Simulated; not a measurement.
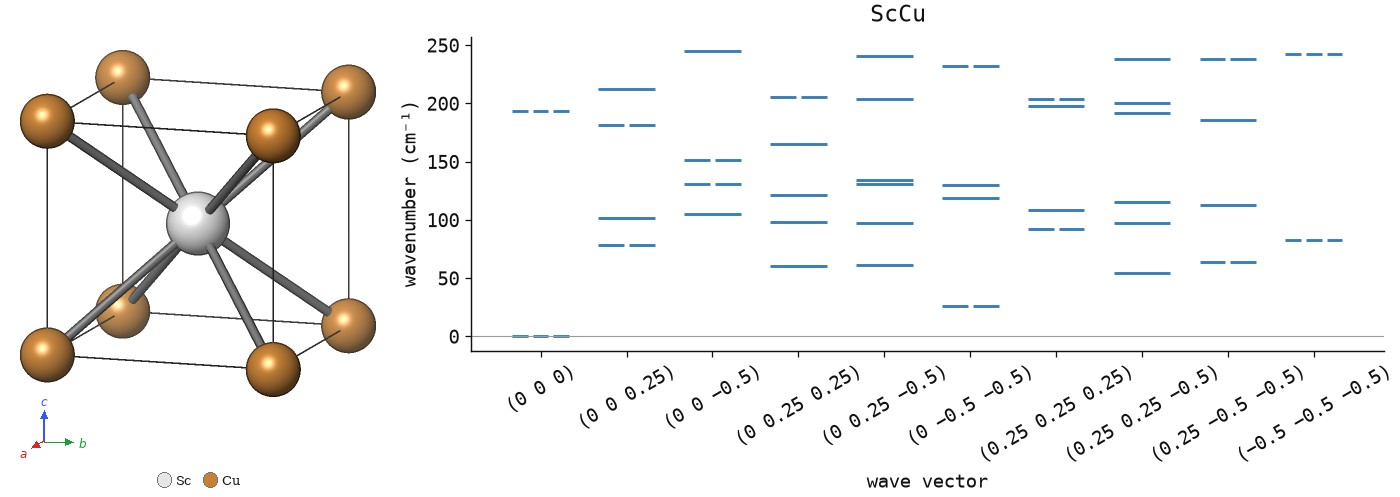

How it was computed, with an electronic-structure code: harmonic phonon frequencies at the irreducible points of a q mesh with atoms at rest in the given cell, q in fractions of the reciprocal cell vectors, no long-range term at q = 0, imaginary frequencies are negative, the first points where there are many; plane waves with PAW datasets. Level: PBEsol, no spin polarisation.

wave cutoff 420 eV; k mesh 16×16×16; occupations Fermi–Dirac; smearing width 0.15 eV; pressure 0 GPa; phonon method linear response; q mesh 4×4×4.

Starting cell:
```
CELL_PARAMETERS angstrom
3.21130 0.00000 0.00000
0.00000 3.21130 0.00000
0.00000 0.00000 3.21130
ATOMIC_POSITIONS crystal
Sc 0.50000 0.50000 0.50000
Cu 0.00000 0.00000 0.00000
```

Figure. Phonon frequencies at several wave vectors (in fractions of the reciprocal vectors of the given cell) for ScCu, space group Pm-3m (No. 221). Imaginary frequencies are drawn as negative. The cell is drawn beside the plot.

No frequency is imaginary, so the structure is stable to these displacements at the wave vectors computed. The highest mode among the wave vectors computed lies at 244.9 cm⁻¹, at (0 0 −0.5).

Keep in mind: metal sensitive to the k mesh.

Input of the run:
```
crystal:
  lattice:
    - [3.2112965795, 0.0, 0.0]
    - [0.0, 3.2112965795, 0.0]
    - [0.0, 0.0, 3.2112965795]
  atoms:
    - { symbol: Sc, position: [0.5, 0.5, 0.5] }
    - { symbol: Cu, position: [0.0, 0.0, 0.0] }
basis:
  ecutwfc: 420
kpoints:
  mp_grid: { grid: [16, 16, 16] }
hamiltonian:
  xc: pbesol
scf:
  occupations: { method: fermi_dirac, width: 0.15 }
output:
  eigenvalues: true
phonons:
  method: dfpt
  eigenvectors: true
  qmesh: [4, 4, 4]
  temperatures: { t_max: 1000, t_step: 100 }
  qpath:
    path:
      - [[0.0, 0.0, 0.0], [0.0, 0.5, 0.0], [0.5, 0.5, 0.0], [0.0, 0.0, 0.0], [0.5, 0.5, 0.5], [0.0, 0.5, 0.0]]
      - [[0.5, 0.5, 0.5], [0.5, 0.5, 0.0]]
    npoints: 8
```

Launched with:
```bash
dft run input.yaml --threads 2 --pin off --max-ram 6144MiB --backend cpu --events-out ev --progress --plain --runs-dir out
```

The PBEsol phonon run behind this took 20 min of wall time on 2 threads of Intel Xeon Platinum 8259CL (Skylake/Cascade Lake), with a peak memory of 3.7 GiB. The host was shared with other jobs. The program was a development build.
